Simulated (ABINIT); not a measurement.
Run report: Cd₂SeS, berry calculation

The run: berry calculation of Cd₂SeS (4 atoms in the cell). Method and program: Kohn-Sham DFT of a periodic cell, LDA-PZ, HGH LDA, no spin polarisation (ABINIT 10.8.3).

The structure derives from a Materials Project entry.

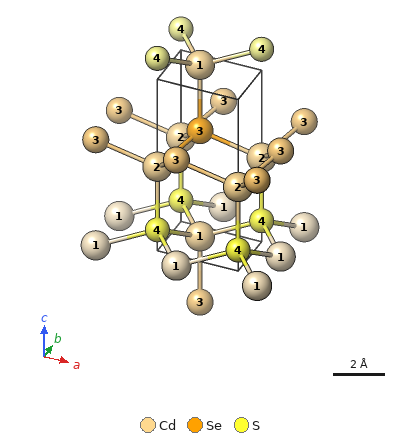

Figure 1. The input geometry (ball-and-stick view of the cell of the calculation, seen slightly off an axis; neighbours outside the cell are drawn fainter; atoms are numbered from 1 in the order of the input). An atom can appear more than once, as a periodic image. Near neighbours in the periodic cell (some may lie outside the picture): Cd has 3 S at 2.60 Å and 1 Se at 2.69 Å; Cd has 1 S at 2.58 Å and 3 Se at 2.66 Å; Se has 4 Cd at 2.66 to 2.69 Å; S has 4 Cd at 2.58 to 2.60 Å.

Key numbers:

| quantity | value |
| --- | --- |
| outcome | converged |
| space group (tolerance 0.01 Å) | P3m1 (156) |
| electrons treated | 16 |
| free energy | −596.6575 eV |
| Fermi energy | 0.877 eV |
| pressure | −12.54 GPa |
| largest force (length of the vector) | 0.166 eV/Å |
| hardware | 1 thread of Arm Neoverse V1, 112 GiB of memory available, shared host |
| wall time | 2.2 min |
| peak memory | 0.14 GiB |

The cell is under a tension of 12.5 GPa at this level, so it is not at its volume of zero pressure.

Input:
```
# Pseudopotentials
pp_dirpath "./"
pseudos "Cd.hgh, Se.hgh, S.hgh"

# Structure
acell 8.121386029 8.1213860292 13.2429606863
rprim
     1.0000000000     0.0000000000     0.0000000000
    -0.5000000000     0.8660254038     0.0000000000
     0.0000000000     0.0000000000     1.0000000000
ntypat 3
znucl 48 34 16
natom 4
typat 1 1 2 3
xred
            1/3            2/3   0.0096440000
            0.0            0.0   0.4902270000
            1/3            2/3   0.6257460000
            0.0            0.0   0.1223820000

# Plane-wave basis
ecut 28.0

# k points
kptopt 3
ngkpt 5 5 3
nshiftk 1
shiftk 0.0 0.0 0.0
istwfk *1

# Exchange and correlation
ixc 2

# Bands and occupations
nband 8
occopt 1

# SCF cycle
nstep 80
diemac 6.0
tolvrs 1.0e-13

# Output
iomode 3
prteig 0
prtebands 0
prtwf 0
prtden 0

# Berry phase
berryopt -1
rfdir 1 1 1
```

Command:
```bash
abinit run.abi > log 2>&1
```

The program's output:
```
.Version 10.8.3 of ABINIT
 Symmetries : space group P3 m 1 (#156); Bravais hP (primitive hexag.)
================================================================================
 Values of the parameters that define the memory need of the present run
     intxc =       0    ionmov =       0      iscf =       7    lmnmax =       6
     lnmax =       6     mgfft =      64  mpssoang =       3    mqgrid =    3155
     natom =       4  nloc_mem =       1    nspden =       1   nspinor =       1
    nsppol =       1      nsym =       6    n1xccc =       0    ntypat =       3
    occopt =       1   xclevel =       1
       mpw =        5384          nfft =      102400          nkpt =          75
================================================================================
================================================================================

--------------------------------------------------------------------------------
------------- Echo of variables that govern the present computation ------------
--------------------------------------------------------------------------------
 -outvars: echo values of preprocessed input variables --------
            acell      8.1213860290E+00  8.1213860292E+00  1.3242960686E+01 Bohr
              amu      1.12411000E+02  7.89600000E+01  3.20660000E+01
         berryopt          -1
           diemac      6.00000000E+00
             ecut      2.80000000E+01 Hartree
                       outvar_i_n : Printing only first  50 k-points.
              ixc           2
                       outvar_i_n : Printing only first  50 k-points.
           kptopt           3
         kptrlatt        5    0    0      0    5    0      0    0    3
          kptrlen      3.97288821E+01
            natom           4
            nband           8
            ngfft          40      40      64
             nkpt          75
            nstep          80
             nsym           6
           ntypat           3
           prtden           0
        prtebands           0
           prteig           0
            prtwf           0
            rprim      1.0000000000E+00  0.0000000000E+00  0.0000000000E+00
                      -5.0000000000E-01  8.6602540380E-01  0.0000000000E+00
                       0.0000000000E+00  0.0000000000E+00  1.0000000000E+00
          spgroup         156
           tolvrs      1.00000000E-13
            typat      1  1  2  3
                       outvars : Printing only first  50 k-points.
           xangst     -3.5278566710E-11  2.4812507728E+00  6.7583927167E-02
                       0.0000000000E+00  0.0000000000E+00  3.4354485549E+00
                      -3.5278566710E-11  2.4812507728E+00  4.3851484953E+00
                       0.0000000000E+00  0.0000000000E+00  8.5763751291E-01
            xcart     -6.6666829197E-11  4.6888844102E+00  1.2771511286E-01
                       0.0000000000E+00  0.0000000000E+00  6.4920568884E+00
                      -6.6666829197E-11  4.6888844102E+00  8.2867296776E+00
                       0.0000000000E+00  0.0000000000E+00  1.6207000147E+00
             xred      3.3333333333E-01  6.6666666667E-01  9.6440000000E-03
                       0.0000000000E+00  0.0000000000E+00  4.9022700000E-01
                       3.3333333333E-01  6.6666666667E-01  6.2574600000E-01
                       0.0000000000E+00  0.0000000000E+00  1.2238200000E-01
            znucl       48.00000   34.00000   16.00000

================================================================================

 chkinp: Checking input parameters for consistency.

================================================================================
== DATASET  1 ==================================================================

--- !DatasetInfo
iteration_state: {dtset: 1, }
dimensions: {natom: 4, nkpt: 75, mband: 8, nsppol: 1, nspinor: 1, nspden: 1, mpw: 5384, }
cutoff_energies: {ecut:  28.0, pawecutdg:  -1.0, }
electrons: {nelect:   1.60000000E+01, charge:   0.00000000E+00, occopt:   1.00000000E+00, tsmear:   1.00000000E-02, }
meta: {optdriver: 0, ionmov: 0, optcell: 0, iscf: 7, paral_kgb: 0, }
...

 Exchange-correlation functional for the present dataset will be:
  LDA: Perdew-Zunger-Ceperley-Alder - ixc=2
  J.P.Perdew and A.Zunger, PRB 23, 5048 (1981)

 Real(R)+Recip(G) space primitive vectors, cartesian coordinates (Bohr,Bohr^-1):
 R(1)=  8.1213860  0.0000000  0.0000000  G(1)=  0.1231317  0.0710901  0.0000000
 R(2)= -4.0606930  7.0333266  0.0000000  G(2)=  0.0000000  0.1421802  0.0000000
 R(3)=  0.0000000  0.0000000 13.2429607  G(3)=  0.0000000  0.0000000  0.0755118
 Unit cell volume ucvol=  7.5644269E+02 bohr^3
 Angles (23,13,12)=  9.00000000E+01  9.00000000E+01  1.20000000E+02 degrees

 getcut: wavevector=  0.0000  0.0000  0.0000  ngfft=  40  40  64
         ecut(hartree)=     28.000   => boxcut(ratio)=   2.02885

--- Pseudopotential description ------------------------------------------------
- pspini: atom type   1  psp file is ./Cd.hgh
  48.00000   2.00000     10605                znucl, zion, pspdat
    3    1    2    0      2001   0.00000      pspcod,pspxc,lmax,lloc,mmax,r2well

 pspatm : COMMENT -
  the projectors are not normalized,
  so that the KB energies are not consistent with
  definition in PRB44, 8503 (1991).
  However, this does not influence the results obtained hereafter.

- pspini: atom type   2  psp file is ./Se.hgh
  34.00000   6.00000     10605                znucl, zion, pspdat
    3    1    2    0      2001   0.00000      pspcod,pspxc,lmax,lloc,mmax,r2well

 pspatm : COMMENT -
  the projectors are not normalized,
  so that the KB energies are not consistent with
  definition in PRB44, 8503 (1991).
  However, this does not influence the results obtained hereafter.

- pspini: atom type   3  psp file is ./S.hgh
  16.00000   6.00000     10605                znucl, zion, pspdat
    3    1    1    0      2001   0.00000      pspcod,pspxc,lmax,lloc,mmax,r2well

 pspatm : COMMENT -
  the projectors are not normalized,
  so that the KB energies are not consistent with
  definition in PRB44, 8503 (1991).
  However, this does not influence the results obtained hereafter.

   7.69099159E+01                                ecore*ucvol(ha*bohr**3)
--------------------------------------------------------------------------------

  initberry: for direction 1, nkstr =   5, nstr =     15
  initberry: for direction 2, nkstr =   5, nstr =     15
  initberry: for direction 3, nkstr =   3, nstr =     25

================================================================================

--- !BeginCycle
iteration_state: {dtset: 1, }
solver: {iscf: 7, nstep: 80, nline: 4, wfoptalg: 0, }
tolerances: {tolvrs: 1.00E-13, }
...

     iter   Etot(hartree)      deltaE(h)  residm     vres2
 ETOT  1  -21.838158342072    -2.184E+01 4.254E-02 5.114E+02
 ETOT  2  -21.899910576030    -6.175E-02 9.038E-05 1.746E+02
 ETOT  3  -21.926030870314    -2.612E-02 3.325E-04 6.609E+00
 ETOT  4  -21.926749845415    -7.190E-04 1.867E-05 1.069E-01
 ETOT  5  -21.926756891753    -7.046E-06 8.095E-08 7.984E-03
 ETOT  6  -21.926757455422    -5.637E-07 1.220E-08 4.462E-04
 ETOT  7  -21.926757527631    -7.221E-08 1.139E-09 3.348E-05
 ETOT  8  -21.926757529734    -2.103E-09 6.492E-11 2.149E-06
 ETOT  9  -21.926757529842    -1.081E-10 1.733E-11 2.576E-07
 ETOT 10  -21.926757529857    -1.473E-11 7.005E-13 1.330E-08
 ETOT 11  -21.926757529857    -7.532E-13 1.864E-13 3.503E-10
 ETOT 12  -21.926757529857     5.365E-13 4.736E-15 2.099E-11
 ETOT 13  -21.926757529857    -5.258E-13 1.826E-15 3.059E-13
 ETOT 14  -21.926757529857     3.553E-14 4.978E-17 1.447E-14

 At SCF step   14       vres2   =  1.45E-14 < tolvrs=  1.00E-13 =>converged.

 Computing the polarization (Berry phase) for reciprocal vector:
  0.20000  0.00000  0.00000 (in reduced coordinates)
  0.02463  0.01422  0.00000 (in cartesian coordinates - atomic units)
 Number of strings:    15
 Number of k points in string:    5

 Summary of the results
 Electronic Berry phase    -6.666801549E-01
            Ionic phase     6.666666667E-01
            Total phase    -1.348822540E-05
    Remapping in [-1,1]    -1.348822540E-05

           Polarization    -1.254121378E-07 (a.u. of charge)/bohr^2
           Polarization    -7.175426156E-06 C/m^2

 Computing the polarization (Berry phase) for reciprocal vector:
  0.00000  0.20000  0.00000 (in reduced coordinates)
  0.00000  0.02844  0.00000 (in cartesian coordinates - atomic units)
 Number of strings:    15
 Number of k points in string:    5

 Summary of the results
 Electronic Berry phase     6.666801551E-01
            Ionic phase    -6.666666667E-01
            Total phase     1.348844407E-05
    Remapping in [-1,1]     1.348844407E-05

           Polarization     1.254141710E-07 (a.u. of charge)/bohr^2
           Polarization     7.175542484E-06 C/m^2

 Computing the polarization (Berry phase) for reciprocal vector:
  0.00000  0.00000  0.33333 (in reduced coordinates)
  0.00000  0.00000  0.02517 (in cartesian coordinates - atomic units)
 Number of strings:    25
 Number of k points in string:    3

 Summary of the results
 Electronic Berry phase     2.167352819E-02
            Ionic phase    -5.114900000E-01
            Total phase    -4.898164718E-01
    Remapping in [-1,1]    -4.898164718E-01

           Polarization    -8.575164222E-03 (a.u. of charge)/bohr^2
           Polarization    -4.906260170E-01 C/m^2

 Polarization in cartesian coordinates (a.u.):
 (the sum of the electronic and ionic Berry phase has been folded into [-1, 1])
     Electronic berry phase:       -0.107365045E-01   0.619872378E-02   0.379436124E-03
     Ionic:                         0.107362873E-01  -0.619859836E-02  -0.895460035E-02
     Total:                        -0.217221368E-06   0.125414171E-06  -0.857516422E-02

 Polarization in cartesian coordinates (C/m^2):
 (the sum of the electronic and ionic Berry phase has been folded into [-1, 1])
     Electronic berry phase:       -0.614286597E+00   0.354658532E+00   0.217093492E-01
     Ionic:                         0.614274169E+00  -0.354651357E+00  -0.512335366E+00
     Total:                        -0.124282698E-04   0.717554248E-05  -0.490626017E+00

 Cartesian components of stress tensor (hartree/bohr^3)
  sigma(1 1)=  4.26626462E-04  sigma(3 2)=  0.00000000E+00
  sigma(2 2)=  4.26626462E-04  sigma(3 1)=  0.00000000E+00
  sigma(3 3)=  4.25100219E-04  sigma(2 1)=  7.97693908E-15

--- !ResultsGS
iteration_state: {dtset: 1, }
comment   : Summary of ground state results
lattice_vectors:
- [  8.1213860,   0.0000000,   0.0000000, ]
- [ -4.0606930,   7.0333266,   0.0000000, ]
- [  0.0000000,   0.0000000,  13.2429607, ]
lattice_lengths: [   8.12139,    8.12139,   13.24296, ]
lattice_angles: [ 90.000,  90.000, 120.000, ] # degrees, (23, 13, 12)
lattice_volume:   7.5644269E+02
convergence: {deltae:  3.553E-14, res2:  1.447E-14, residm:  4.978E-17, diffor: null, }
etotal    :  -2.19267575E+01
entropy   :   0.00000000E+00
fermie    :   3.22447698E-02
cartesian_stress_tensor: # hartree/bohr^3
- [  4.26626462E-04,   7.97693908E-15,   0.00000000E+00, ]
- [  7.97693908E-15,   4.26626462E-04,   0.00000000E+00, ]
- [  0.00000000E+00,   0.00000000E+00,   4.25100219E-04, ]
pressure_GPa:  -1.2537E+01
xred      :
- [  3.3333E-01,   6.6667E-01,   9.6440E-03, Cd]
- [  0.0000E+00,   0.0000E+00,   4.9023E-01, Cd]
- [  3.3333E-01,   6.6667E-01,   6.2575E-01, Se]
- [  0.0000E+00,   0.0000E+00,   1.2238E-01,  S]
cartesian_forces: # hartree/bohr
- [ -1.32619984E-28,  -7.65681837E-29,  -2.42922130E-04, ]
- [ -1.32619984E-28,  -7.65681837E-29,   1.18214044E-04, ]
- [ -0.00000000E+00,  -0.00000000E+00,  -3.10039162E-03, ]
- [  2.65239969E-28,   1.53136367E-28,   3.22509971E-03, ]
force_length_stats: {min:   1.18214044E-04, max:   3.22509971E-03, mean:   1.67165688E-03, }
...

 Integrated electronic density in atomic spheres:
 ------------------------------------------------
 Atom  Sphere_radius  Integrated_density
    1        2.00000          0.33166452
    2        2.00000          0.35397526
    3        2.00000          3.23269055
    4        2.00000          3.80606000
================================================================================

 ----iterations are completed or convergence reached----

 Mean square residual over all n,k,spin=   51.061E-20; max=  49.781E-18
 reduced coordinates (array xred) for    4 atoms
       0.333333333333      0.666666666667      0.009644000000
       0.000000000000      0.000000000000      0.490227000000
       0.333333333333      0.666666666667      0.625746000000
       0.000000000000      0.000000000000      0.122382000000
 rms dE/dt=  1.7134E-02; max dE/dt=  4.1056E-02; dE/dt below (all hartree)
    1       0.000000000000      0.000000000000      0.003215069375
    2       0.000000000000      0.000000000000     -0.001567442781
    3       0.000000000000      0.000000000000      0.041056425544
    4      -0.000000000000      0.000000000000     -0.042711807525

 cartesian coordinates (angstrom) at end:
    1     -0.00000000003528     2.48125077277180     0.06758392716687
    2      0.00000000000000     0.00000000000000     3.43544855487678
    3     -0.00000000003528     2.48125077277180     4.38514849532956
    4      0.00000000000000     0.00000000000000     0.85763751291326

 cartesian forces (hartree/bohr) at end:
    1     -0.00000000000000    -0.00000000000000    -0.00024292213032
    2     -0.00000000000000    -0.00000000000000     0.00011821404378
    3     -0.00000000000000    -0.00000000000000    -0.00310039162415
    4      0.00000000000000     0.00000000000000     0.00322509971069
 frms,max,avg= 1.2937891E-03 3.2250997E-03   0.000E+00  0.000E+00  1.464E-07 h/b

 cartesian forces (eV/Angstrom) at end:
    1     -0.00000000000000    -0.00000000000000    -0.01249155818530
    2     -0.00000000000000    -0.00000000000000     0.00607881054014
    3     -0.00000000000000    -0.00000000000000    -0.15942854740827
    4      0.00000000000000     0.00000000000000     0.16584129505343
 frms,max,avg= 6.6529309E-02 1.6584130E-01   0.000E+00  0.000E+00  7.528E-06 e/A
 length scales=  8.121386029000  8.121386029200 13.242960686300 bohr
              =  4.297652404577  4.297652404683  7.007872995320 angstroms
 Fermi (or HOMO) energy (hartree) =   0.03224   Average Vxc (hartree)=  -0.27780
 Eigenvalues (hartree) for nkpt=  75  k points:
 kpt#   1, nband=  8, wtk=  0.01333, kpt=  0.0000  0.0000  0.0000 (reduced coord)
  -0.40623   -0.38058   -0.11321    0.00091    0.00091    0.02595    0.03224    0.03224
 prteigrs : prtvol=0 or 1, do not print more k-points.

--- !EnergyTerms
iteration_state     : {dtset: 1, }
comment             : Components of total free energy in Hartree
kinetic             :  7.82333133143630E+00
hartree             :  3.95304518409893E+00
xc                  : -5.11168427616542E+00
Ewald energy        : -1.76325122753525E+01
psp_core            :  1.01673156553302E-01
local_psp           : -1.42333985748958E+01
non_local_psp       :  3.17278792446798E+00
total_energy        : -2.19267575298572E+01
total_energy_eV     : -5.96657468266918E+02
band_energy         : -2.00130889889644E+00
...

 Cartesian components of stress tensor (hartree/bohr^3)
  sigma(1 1)=  4.26626462E-04  sigma(3 2)=  0.00000000E+00
  sigma(2 2)=  4.26626462E-04  sigma(3 1)=  0.00000000E+00
  sigma(3 3)=  4.25100219E-04  sigma(2 1)=  7.97693908E-15

-Cartesian components of stress tensor (GPa)         [Pressure= -1.2537E+01 GPa]
- sigma(1 1)=  1.25517839E+01  sigma(3 2)=  0.00000000E+00
- sigma(2 2)=  1.25517839E+01  sigma(3 1)=  0.00000000E+00
- sigma(3 3)=  1.25068802E+01  sigma(2 1)=  2.34689650E-10

== END DATASET(S) ==============================================================
================================================================================

 -outvars: echo values of variables after computation  --------
            acell      8.1213860290E+00  8.1213860292E+00  1.3242960686E+01 Bohr
           etotal     -2.1926757530E+01
            fcart     -1.3261998450E-28 -7.6568183748E-29 -2.4292213032E-04
                      -1.3261998450E-28 -7.6568183748E-29  1.1821404378E-04
                      -0.0000000000E+00 -0.0000000000E+00 -3.1003916242E-03
                       2.6523996899E-28  1.5313636750E-28  3.2250997107E-03
            rprim      1.0000000000E+00  0.0000000000E+00  0.0000000000E+00
                      -5.0000000000E-01  8.6602540380E-01  0.0000000000E+00
                       0.0000000000E+00  0.0000000000E+00  1.0000000000E+00
           strten      4.2662646182E-04  4.2662646177E-04  4.2510021929E-04
                       0.0000000000E+00  0.0000000000E+00  7.9769390781E-15
           xangst     -3.5278566710E-11  2.4812507728E+00  6.7583927167E-02
                       0.0000000000E+00  0.0000000000E+00  3.4354485549E+00
                      -3.5278566710E-11  2.4812507728E+00  4.3851484953E+00
                       0.0000000000E+00  0.0000000000E+00  8.5763751291E-01
             xred      3.3333333333E-01  6.6666666667E-01  9.6440000000E-03
                       0.0000000000E+00  0.0000000000E+00  4.9022700000E-01
                       3.3333333333E-01  6.6666666667E-01  6.2574600000E-01
                       0.0000000000E+00  0.0000000000E+00  1.2238200000E-01
 Calculation completed.
```

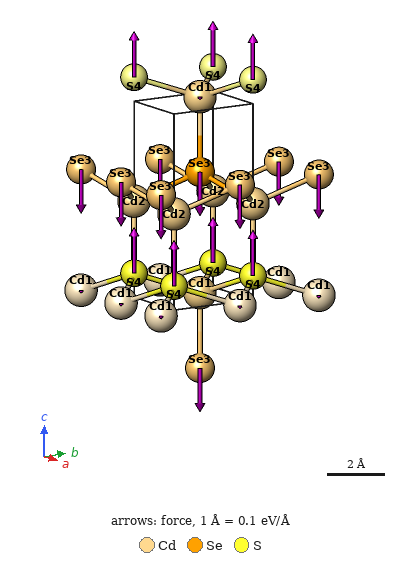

Figure 2. Forces on the atoms as pink arrows (ball-and-stick view of the cell of the calculation, seen slightly off an axis; neighbours outside the cell are drawn fainter; atoms are numbered from 1 in the order of the input); the smallest are left out. The largest act on S4 (0.17 eV/Å); Se3 (0.16 eV/Å). The geometry is not a stationary point of this energy.
